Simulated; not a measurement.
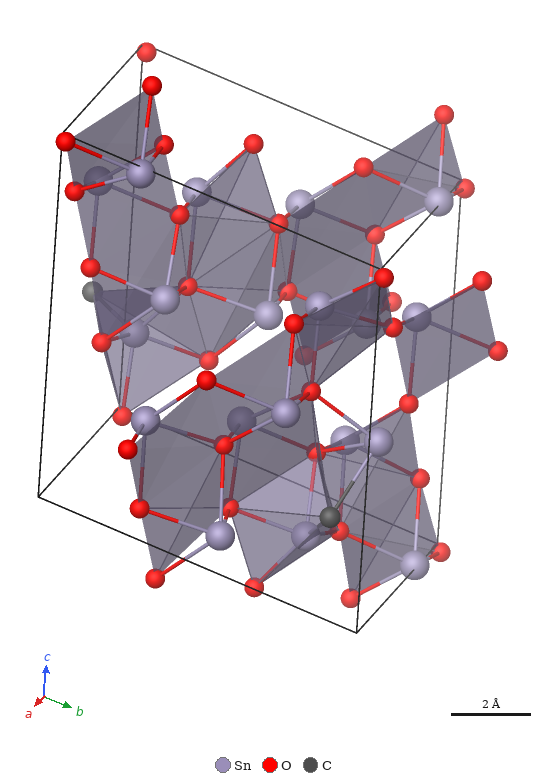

The structure as given in the input (polyhedral view of the cell of the calculation, seen slightly off an axis; polyhedra are completed across the faces of the cell). An atom can appear more than once, as a periodic image.

## Sn₁₆CO₁₆ (charge +2): geometry relaxation (part 1 of 3)

The run: geometry relaxation of Sn₁₆CO₁₆ (defect cell, 33 atoms in the cell, total charge +2). Method and program: DFT PBE, scalar-relativistic, plane waves, PAW, no spin polarisation.

The structure derives from a Materials Project entry. It belongs to a series of runs on one base structure; here: C interstitial, charge +2, atoms relaxed at the host's cell.

**The program's output**
```
Engine: dft, x86_64-unknown-linux-gnu
Pseudopotentials: kind: paw
Pseudopotential: Sn, paw, valence charge 14, recommended cutoff 420 eV (normal), Sn.paw
Pseudopotential: O, paw, valence charge 6, recommended cutoff 420 eV (normal), O.paw
Pseudopotential: C, paw, valence charge 4, recommended cutoff 420 eV (normal), C.paw
Functional definition: PBE
  parameter kappa = 0.804
  parameter beta = 0.06672455060314922
  exchange = pbe_x(kappa = kappa, mu = beta*pi^2/3)
  correlation = pbe_c(beta = beta)
Crystal: 33 atoms, lattice volume = 606.468 Å³
Basis set: ecut = 420 eV, 11877 PW (Γ), exchange–correlation on 128×128×128 points (8 copies of the dense FFT grid, shifted against one another)
Bands: 194, of which v1, the nominal top of the filled ones, is band 161 counted from 1 (160 counted from 0)
Symmetry: 1 space group operations
Space group: P1 (ITA 1), of the structure as read, at distance tolerance 8.5e-5 Å
k-points: 14 of 27 (time reversal used)
Non-local potential: Sn, projectors of the file, l = 0: 2, l = 1: 2, l = 2: 2, l = 3: 2
Non-local potential: O, projectors of the file, l = 0: 2, l = 1: 2, l = 2: 1
Non-local potential: C, projectors of the file, l = 0: 2, l = 1: 2, l = 2: 1
PAW form: soft (Blöchl's): semilocal exchange-correlation on the pseudo side does not see the compensation charge
PAW one-centre angular grid: Sn, 590 points (default); XC on 64 Gauss nodes
PAW one-centre angular grid: O, 110 points (default); XC on 64 Gauss nodes
PAW one-centre angular grid: C, 110 points (default); XC on 64 Gauss nodes
Initial density: superposition of atomic densities (neutral atoms scaled as one to the charged cell's electrons: chi_scale 0, normalization atom), corrected by the library's trained network
Initial wavefunctions: pseudopotential atomic-orbital guess
Functional: x = pbe(κ = 0.804, μ = 0.2195149727645171), c = pbe(β = 0.06672455060314922)
SCF iter   1: F=—  HF=-105731.454958 eV  |F-HF|=—  |Δ(HF+E_count)|=         —  Δρ=2.04e-2  dr2=4.28e0  ethr=1.77e-3  ⟨swp⟩=6.4  Hψ=11541  notcnv=0
preconditioner: auto → LDOS  [insulator: Δε(μ)=0.041 eV  Ē_g=18.083 eV  σ=0.020 eV  W_gap=0.85  n_scr=158 (ndim 8)  ℏωp=27.1 eV  f_vac=0.036  D(μ)=3.26/eV (n_scr^D=12)  ε∞_Penn≈3.2  β→1.0]
SCF iter   2: F=—  HF=-105731.251497 eV  |F-HF|=—  |Δ(HF+E_count)|=   2.03e-1  Δρ=1.81e-2  dr2=2.83e0  ethr=1.33e-3  ⟨swp⟩=3.0  Hψ=5585  notcnv=0  defer=361
SCF iter   3: F=—  HF=-105730.545533 eV  |F-HF|=—  |Δ(HF+E_count)|=   7.06e-1  Δρ=2.20e-3  dr2=3.98e-2  ethr=8.79e-4  ⟨swp⟩=3.1  Hψ=4899  notcnv=0  defer=361
SCF iter   4: F=—  HF=-105730.542953 eV  |F-HF|=—  |Δ(HF+E_count)|=   2.58e-3  Δρ=1.23e-3  dr2=1.53e-2  ethr=1.24e-5  ⟨swp⟩=2.7  Hψ=5649  notcnv=0  defer=370
SCF iter   5: F=—  HF=-105730.541508 eV  |F-HF|=—  |Δ(HF+E_count)|=   1.44e-3  Δρ=8.26e-4  dr2=6.99e-3  ethr=4.77e-6  ⟨swp⟩=2.1  Hψ=3442  notcnv=0  defer=370
SCF iter   6: F=—  HF=-105730.541157 eV  |F-HF|=—  |Δ(HF+E_count)|=   3.51e-4  Δρ=5.57e-4  dr2=3.30e-3  ethr=2.17e-6  ⟨swp⟩=2.0  Hψ=2816  notcnv=0  defer=370
SCF iter   7: F=—  HF=-105730.540877 eV  |F-HF|=—  |Δ(HF+E_count)|=   2.80e-4  Δρ=3.49e-4  dr2=1.15e-3  ethr=1.02e-6  ⟨swp⟩=2.0  Hψ=2992  notcnv=0  defer=370
SCF iter   8: F=—  HF=-105730.540705 eV  |F-HF|=—  |Δ(HF+E_count)|=   1.71e-4  Δρ=1.41e-4  dr2=2.09e-4  ethr=3.57e-7  ⟨swp⟩=2.0  Hψ=3258  notcnv=0  defer=370
SCF iter   9: F=—  HF=-105730.540684 eV  |F-HF|=—  |Δ(HF+E_count)|=   2.17e-5  Δρ=8.46e-5  dr2=6.88e-5  ethr=6.49e-8  ⟨swp⟩=2.0  Hψ=3189  notcnv=0  defer=370
SCF iter  10: F=-105730.540662 eV  HF=-105730.540673 eV  |F-HF|=1.16e-5  |Δ(HF+E_count)|=   1.05e-5  Δρ=4.36e-5  dr2=1.54e-5  ethr=4.85e-9  ⟨swp⟩=16.2  Hψ=25650  notcnv=0
SCF 1 converged in 10 iterations: F = -105730.540662 eV  dr2 = 1.54e-5
  greatest PAW one-centre occupation: 0.994 electrons in one spin orbital (limit 2), on the Sn atom at site 3 (counted from 0), in its partial waves of l = 2
relax step   1: F+E_penalty+E_count = -105730.54066158 eV  Δ(F+E_penalty+E_count) = +0.000e0 eV  max|allowed force component| = 7.705e-1 eV/Å  Δτ_max = 0.0000 Å  (10 SCF iters, dr2 threshold 1.56e-5 eV, accepted)
Initial density: handed on by an earlier stage of this run
Initial wavefunctions: those handed on with the density
iter 1 solved again at ethr=3.14e-4 eV; its pass at ethr=3.10e-3 eV (dr2=1.01e0 eV) is discarded
SCF iter   1: F=—  HF=-105730.895148 eV  |F-HF|=—  |Δ(HF+E_count)|=         —  Δρ=1.12e-2  dr2=1.02e0  ethr=3.14e-4  ⟨swp⟩=1.0  Hψ=9026  notcnv=0  defer=364
preconditioner: auto → Resta (q_TF=auto, 2.455 Å⁻¹)  ε∞=3.3  [insulator: Δε(μ)=0.103 eV  Ē_g=17.857 eV  σ=0.020 eV  W_gap=1.00  n_scr=158 (ndim 8)  ℏωp=27.1 eV  f_vac=0.047  D(μ)=0.01/eV (n_scr^D=0)  ε∞_Penn≈3.3]
SCF iter   2: F=—  HF=-105730.842546 eV  |F-HF|=—  |Δ(HF+E_count)|=   5.26e-2  Δρ=9.36e-3  dr2=1.18e0  ethr=3.14e-4  ⟨swp⟩=3.9  Hψ=4642  notcnv=0  defer=364
SCF iter   3: F=—  HF=-105730.731830 eV  |F-HF|=—  |Δ(HF+E_count)|=   1.11e-1  Δρ=4.04e-3  dr2=1.05e-1  ethr=3.14e-4  ⟨swp⟩=2.7  Hψ=3868  notcnv=0  defer=375
SCF iter   4: F=—  HF=-105730.720239 eV  |F-HF|=—  |Δ(HF+E_count)|=   1.16e-2  Δρ=1.31e-3  dr2=7.26e-3  ethr=3.28e-5  ⟨swp⟩=2.3  Hψ=3834  notcnv=0  defer=379
SCF iter   5: F=—  HF=-105730.720671 eV  |F-HF|=—  |Δ(HF+E_count)|=   4.32e-4  Δρ=7.00e-4  dr2=3.11e-3  ethr=2.25e-6  ⟨swp⟩=2.1  Hψ=4458  notcnv=0  defer=379
SCF iter   6: F=—  HF=-105730.720515 eV  |F-HF|=—  |Δ(HF+E_count)|=   1.56e-4  Δρ=1.85e-4  dr2=3.70e-4  ethr=9.65e-7  ⟨swp⟩=2.0  Hψ=3224  notcnv=0  defer=379
SCF iter   7: F=—  HF=-105730.720554 eV  |F-HF|=—  |Δ(HF+E_count)|=   3.89e-5  Δρ=1.25e-4  dr2=1.23e-4  ethr=1.15e-7  ⟨swp⟩=2.0  Hψ=3256  notcnv=0  defer=379
SCF iter   8: F=-105730.720541 eV  HF=-105730.720551 eV  |F-HF|=1.06e-5  |Δ(HF+E_count)|=   2.31e-6  Δρ=4.84e-5  dr2=2.34e-5  ethr=1.15e-8  ⟨swp⟩=16.9  Hψ=24512  notcnv=0
SCF 2 converged in 8 iterations: F = -105730.720541 eV  dr2 = 2.34e-5
[... from here on the iterations of each SCF are left out, up to the last one ...]
relax step   2: F+E_penalty+E_count = -105730.72054089 eV  Δ(F+E_penalty+E_count) = -1.799e-1 eV  max|allowed force component| = 4.017e-1 eV/Å  Δτ_max = 0.1647 Å  (8 SCF iters, dr2 threshold 3.71e-5 eV, accepted)
preconditioner: auto → Resta (q_TF=auto, 2.455 Å⁻¹)  ε∞=3.3  [insulator: Δε(μ)=0.129 eV  Ē_g=17.809 eV  σ=0.020 eV  W_gap=1.00  n_scr=158 (ndim 8)  ℏωp=27.1 eV  f_vac=0.048  D(μ)=0.00/eV (n_scr^D=0)  ε∞_Penn≈3.3]
SCF 3 converged in 7 iterations: F = -105730.830691 eV  dr2 = 7.78e-6
relax step   3: F+E_penalty+E_count = -105730.83069083 eV  Δ(F+E_penalty+E_count) = -1.101e-1 eV  max|allowed force component| = 3.295e-1 eV/Å  Δτ_max = 0.0522 Å  (7 SCF iters, dr2 threshold 1.01e-5 eV, accepted)
preconditioner: auto → Resta (q_TF=auto, 2.455 Å⁻¹)  ε∞=3.3  [insulator: Δε(μ)=0.427 eV  Ē_g=17.787 eV  σ=0.020 eV  W_gap=1.00  n_scr=158 (ndim 8)  ℏωp=27.1 eV  f_vac=0.046  D(μ)=0.00/eV (n_scr^D=0)  ε∞_Penn≈3.3]
SCF 4 converged in 8 iterations: F = -105731.026919 eV  dr2 = 9.24e-6
relax step   4: F+E_penalty+E_count = -105731.02691873 eV  Δ(F+E_penalty+E_count) = -1.962e-1 eV  max|allowed force component| = 4.299e-1 eV/Å  Δτ_max = 0.2000 Å  (8 SCF iters, dr2 threshold 2.95e-5 eV, accepted)
preconditioner: auto → Resta (q_TF=auto, 2.455 Å⁻¹)  ε∞=3.3  [insulator: Δε(μ)=0.626 eV  Ē_g=17.770 eV  σ=0.020 eV  W_gap=1.00  n_scr=158 (ndim 8)  ℏωp=27.1 eV  f_vac=0.047  D(μ)=0.00/eV (n_scr^D=0)  ε∞_Penn≈3.3]
SCF 5 converged in 6 iterations: F = -105731.129661 eV  dr2 = 5.92e-5
relax step   5: F+E_penalty+E_count = -105731.12966050 eV  Δ(F+E_penalty+E_count) = -1.027e-1 eV  max|allowed force component| = 7.053e-1 eV/Å  Δτ_max = 0.1987 Å  (6 SCF iters, dr2 threshold 1.00e-4 eV, accepted)
preconditioner: auto → Resta (q_TF=auto, 2.455 Å⁻¹)  ε∞=3.3  [insulator: Δε(μ)=0.708 eV  Ē_g=17.783 eV  σ=0.020 eV  W_gap=1.00  n_scr=158 (ndim 8)  ℏωp=27.1 eV  f_vac=0.048  D(μ)=0.00/eV (n_scr^D=0)  ε∞_Penn≈3.3]
SCF 6 converged in 7 iterations: F = -105731.290097 eV  dr2 = 3.16e-5
relax step   6: F+E_penalty+E_count = -105731.29009668 eV  Δ(F+E_penalty+E_count) = -1.604e-1 eV  max|allowed force component| = 2.963e-1 eV/Å  Δτ_max = 0.2000 Å  (7 SCF iters, dr2 threshold 1.00e-4 eV, accepted)
preconditioner: auto → Resta (q_TF=auto, 2.455 Å⁻¹)  ε∞=3.3  [insulator: Δε(μ)=0.649 eV  Ē_g=17.795 eV  σ=0.020 eV  W_gap=1.00  n_scr=158 (ndim 8)  ℏωp=27.1 eV  f_vac=0.049  D(μ)=0.00/eV (n_scr^D=0)  ε∞_Penn≈3.3]
SCF 7 converged in 8 iterations: F = -105731.339845 eV  dr2 = 2.40e-6
relax step   7: F+E_penalty+E_count = -105731.33984487 eV  Δ(F+E_penalty+E_count) = -4.975e-2 eV  max|allowed force component| = 3.215e-1 eV/Å  Δτ_max = 0.2000 Å  (8 SCF iters, dr2 threshold 1.55e-5 eV, accepted)
preconditioner: auto → Resta (q_TF=auto, 2.455 Å⁻¹)  ε∞=3.3  [insulator: Δε(μ)=0.708 eV  Ē_g=17.799 eV  σ=0.020 eV  W_gap=1.00  n_scr=158 (ndim 8)  ℏωp=27.1 eV  f_vac=0.050  D(μ)=0.00/eV (n_scr^D=0)  ε∞_Penn≈3.3]
SCF 8 converged in 6 iterations: F = -105731.358800 eV  dr2 = 8.36e-6
relax step   8: F+E_penalty+E_count = -105731.35879961 eV  Δ(F+E_penalty+E_count) = -1.895e-2 eV  max|allowed force component| = 9.419e-2 eV/Å  Δτ_max = 0.0381 Å  (6 SCF iters, dr2 threshold 1.82e-5 eV, accepted)
preconditioner: auto → Resta (q_TF=auto, 2.455 Å⁻¹)  ε∞=3.3  [insulator: Δε(μ)=0.686 eV  Ē_g=17.796 eV  σ=0.020 eV  W_gap=1.00  n_scr=158 (ndim 8)  ℏωp=27.1 eV  f_vac=0.050  D(μ)=0.00/eV (n_scr^D=0)  ε∞_Penn≈3.3]
SCF 9 converged in 7 iterations: F = -105731.360969 eV  dr2 = 4.69e-7
relax step   9: F+E_penalty+E_count = -105731.36096866 eV  Δ(F+E_penalty+E_count) = -2.169e-3 eV  max|allowed force component| = 4.374e-2 eV/Å  Δτ_max = 0.0305 Å  (7 SCF iters, dr2 threshold 7.61e-7 eV, accepted)
preconditioner: auto → Resta (q_TF=auto, 2.455 Å⁻¹)  ε∞=3.3  [insulator: Δε(μ)=0.697 eV  Ē_g=17.797 eV  σ=0.020 eV  W_gap=1.00  n_scr=158 (ndim 8)  ℏωp=27.1 eV  f_vac=0.050  D(μ)=0.00/eV (n_scr^D=0)  ε∞_Penn≈3.3]
SCF 10 converged in 8 iterations: F = -105731.361421 eV  dr2 = 2.95e-8
relax step  10: F+E_penalty+E_count = -105731.36142126 eV  Δ(F+E_penalty+E_count) = -4.526e-4 eV  max|allowed force component| = 6.551e-2 eV/Å  Δτ_max = 0.0198 Å  (8 SCF iters, accepted)
preconditioner: auto → Resta (q_TF=auto, 2.455 Å⁻¹)  ε∞=3.3  [insulator: Δε(μ)=0.691 eV  Ē_g=17.795 eV  σ=0.020 eV  W_gap=1.00  n_scr=158 (ndim 8)  ℏωp=27.1 eV  f_vac=0.050  D(μ)=0.00/eV (n_scr^D=0)  ε∞_Penn≈3.3]
SCF 11 converged in 6 iterations: F = -105731.361907 eV  dr2 = 3.16e-7
relax step  11: F+E_penalty+E_count = -105731.36190685 eV  Δ(F+E_penalty+E_count) = -4.856e-4 eV  max|allowed force component| = 4.760e-3 eV/Å  Δτ_max = 0.0129 Å  (6 SCF iters, dr2 threshold 9.26e-7 eV, accepted)
iter 1 solved again at ethr=9.81e-11 eV; its pass at ethr=3.10e-3 eV (dr2=3.16e-7 eV) is discarded
SCF iter   1: F=—  HF=-105731.361905 eV  |F-HF|=—  |Δ(HF+E_count)|=         —  Δρ=7.33e-6  dr2=3.16e-7  ethr=9.81e-11  ⟨swp⟩=1.0  Hψ=6384  notcnv=0
preconditioner: auto → Resta (q_TF=auto, 2.455 Å⁻¹)  ε∞=3.3  [insulator: Δε(μ)=0.691 eV  Ē_g=17.796 eV  σ=0.020 eV  W_gap=1.00  n_scr=158 (ndim 8)  ℏωp=27.1 eV  f_vac=0.050  D(μ)=0.00/eV (n_scr^D=0)  ε∞_Penn≈3.3]
SCF iter   2: F=—  HF=-105731.361907 eV  |F-HF|=—  |Δ(HF+E_count)|=   2.25e-6  Δρ=3.91e-6  dr2=1.02e-7  ethr=9.80e-11  ⟨swp⟩=2.0  Hψ=3466  notcnv=0
SCF iter   3: F=-105731.361907 eV  HF=-105731.361907 eV  |F-HF|=7.58e-9  |Δ(HF+E_count)|=   1.72e-8  Δρ=2.41e-6  dr2=4.02e-8  ethr=3.11e-11  ⟨swp⟩=8.0  Hψ=15337  notcnv=0
SCF 12 converged in 3 iterations: F = -105731.361907 eV  dr2 = 4.02e-8
relax step  12: F+E_penalty+E_count = -105731.36190697 eV  Δ(F+E_penalty+E_count) = -1.164e-7 eV  max|allowed force component| = 4.782e-3 eV/Å  Δτ_max = 0.0000 Å  (3 SCF iters, accepted)
```

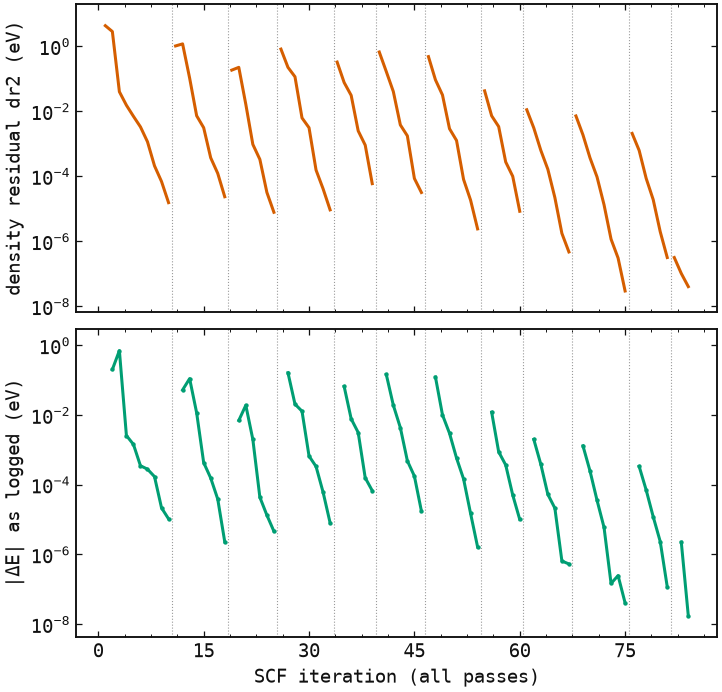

Convergence of the self-consistent field: density residual dr2 and size of the energy change against the SCF iteration. The dotted lines part the SCF passes of the relaxation: geometry steps, rejected trials and re-solves on a re-selected basis. The 12 passes take 3 to 10 iterations each, 84 in all.

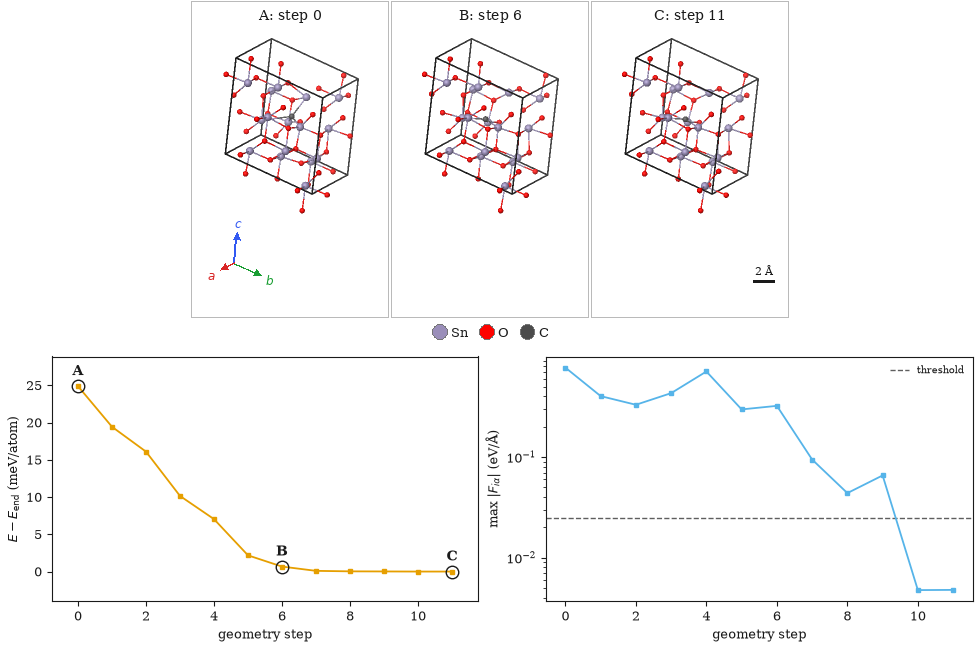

Frames of the relaxation (ball-and-stick view of the cell of the calculation (origin shifted), with bonded neighbours outside it, seen slightly off an axis) above the curves, on which the letters mark them (the first geometry is step 0 here and step 1 in the log).

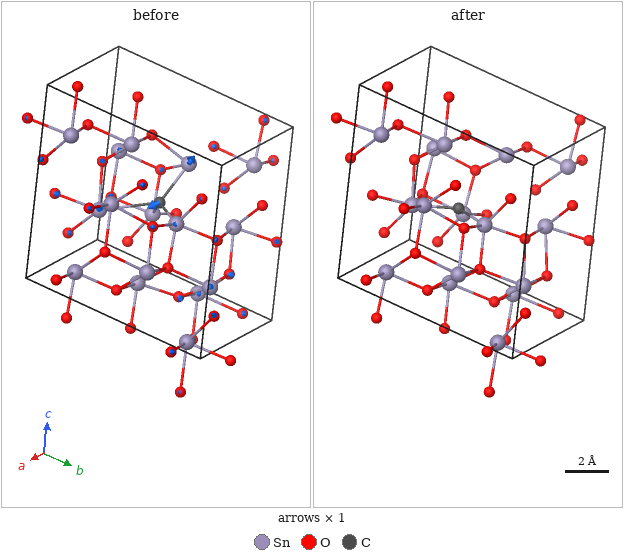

Before (left) and after (right) the relaxation, at one scale (ball-and-stick view of the cell of the calculation (origin shifted), with bonded neighbours outside it, seen slightly off an axis). The blue arrows give the displacements, at true length. The atom that moves furthest is C33 (0.68 Å). By element the largest moves are C 0.68 Å, Sn 0.54 Å, O 0.33 Å. The cell doesn't change. Distances before and after: Sn10–C33 2.369 → 3.509 Å, Sn10–O24 2.966 → 2.265 Å, Sn12–C33 2.908 → 2.216 Å, Sn10–O30 2.956 → 2.445 Å. New near contacts form: Sn10–O24 (2.97 → 2.26 Å), Sn12–C33 (2.91 → 2.22 Å). Near contacts open: Sn10–C33 (2.37 → 3.51 Å). Among the angles that change: Sn4–C33–Sn12 103.5° → 128.9°, Sn9–O27–Sn12 114.0° → 134.6°, Sn10–O17–Sn15 95.9° → 114.2°. The energy falls by 24.9 meV per atom in 11 geometry steps. Largest force component: 0.77 eV/Å at the start, 0.0048 eV/Å at the end. (Atoms are counted from 1 in the order of the input.)

```
SCF converged after 3 iterations
Free energy (F): -105731.361907 eV
Harris-Foulkes:  -105731.361907 eV  (|F-HF|=7.58e-9)
Internal energy: -105731.361907 eV  (E = F + TS)
E sigma→0 (E₀):  -105731.361907 eV
Fermi energy:    8.812796 eV
--- Per-component energies (eV) ---
  E_band       = -1770.005603
  E_kinetic    = 5833.155117
  E_local      = -23357.861402  (includes V_loc(G=0)·N_el)
  E_nonlocal   = 282.516600
  E_hartree    = 12406.763247
  E_xc         = -7321.957251
  E_vxc        = -3066.257204  (∫ρ·V_xc dr)
  E_paw        = -68817.569155  (= ΣΔE_a)
  E_vpaw       = -6275.125663  (= ΣTr[D̂ρ^β])
  E_aug_tail   = 0.038213  (compensation charges beyond the density's cutoff)
  E_ewald      = -24756.447276
  E_smearing   = -0.000000  (= −TS)
  E_closure    = 0.000000  (closes the sum)
  E_deformation_potential = 28.883431  (in the stress; not in F)
  Σ components = -105731.361907   (vs F -105731.361907, Δ=0.00e0)
--- Forces (eV/Å), atoms counted from 1 ---
  atom   1  Sn     0.00080458    -0.00052373    -0.00182500
  atom   2  Sn    -0.00182081     0.00143260    -0.00146503
  atom   3  Sn     0.00011098     0.00195575    -0.00478343
  atom   4  Sn     0.00043394    -0.00061498     0.00162706
  atom   5  Sn     0.00015417     0.00245034     0.00393145
  atom   6  Sn     0.00111465     0.00179555     0.00016736
  atom   7  Sn    -0.00165029    -0.00098131     0.00027142
  atom   8  Sn     0.00065414     0.00143321    -0.00099690
  atom   9  Sn     0.00328643    -0.00226165     0.00156123
  atom  10  Sn     0.00272499     0.00191152     0.00147836
  atom  11  Sn    -0.00333456    -0.00193156     0.00003540
  atom  12  Sn    -0.00097747    -0.00034831     0.00433113
  atom  13  Sn    -0.00075738     0.00122254    -0.00187579
  atom  14  Sn    -0.00330795     0.00269394     0.00040105
  atom  15  Sn     0.00404783     0.00067524     0.00338817
  atom  16  Sn     0.00000101     0.00027172    -0.00037918
  atom  17  O     -0.00103648    -0.00183813    -0.00097518
  atom  18  O      0.00214757    -0.00044019     0.00113470
  atom  19  O      0.00071902    -0.00244796     0.00019779
  atom  20  O     -0.00113948    -0.00052304     0.00342543
  atom  21  O      0.00109299    -0.00057639    -0.00301893
  atom  22  O     -0.00310920     0.00102799     0.00199215
  atom  23  O      0.00108635    -0.00056376     0.00166766
  atom  24  O     -0.00066625     0.00009885    -0.00345981
  atom  25  O     -0.00245396    -0.00299162    -0.00134715
  atom  26  O     -0.00009541    -0.00172782    -0.00168551
  atom  27  O     -0.00035671     0.00079320    -0.00044504
  atom  28  O      0.00048548     0.00122729     0.00038420
  atom  29  O      0.00083270     0.00025894     0.00163987
  atom  30  O      0.00217481    -0.00213539     0.00305738
  atom  31  O      0.00012333    -0.00197650    -0.00043187
  atom  32  O      0.00031158     0.00318634    -0.00403891
  atom  33  C     -0.00158897    -0.00060139    -0.00401315
  max |Σ_I F_I| component: 4.91e-5 eV/Å
```

Timing: the PBE relaxation behind this (33 atoms in its input) needed 11 min of wall time on 4 threads of Intel Xeon Platinum 8375C (Ice Lake), with a peak memory of 3.1 GiB. Command: `dft run input.yaml --threads 4 --pin off --max-ram 10240MiB --backend cpu --events-out ev --progress --plain --runs-dir out`. The machine was shared, so the time is rough. The program was a development build.
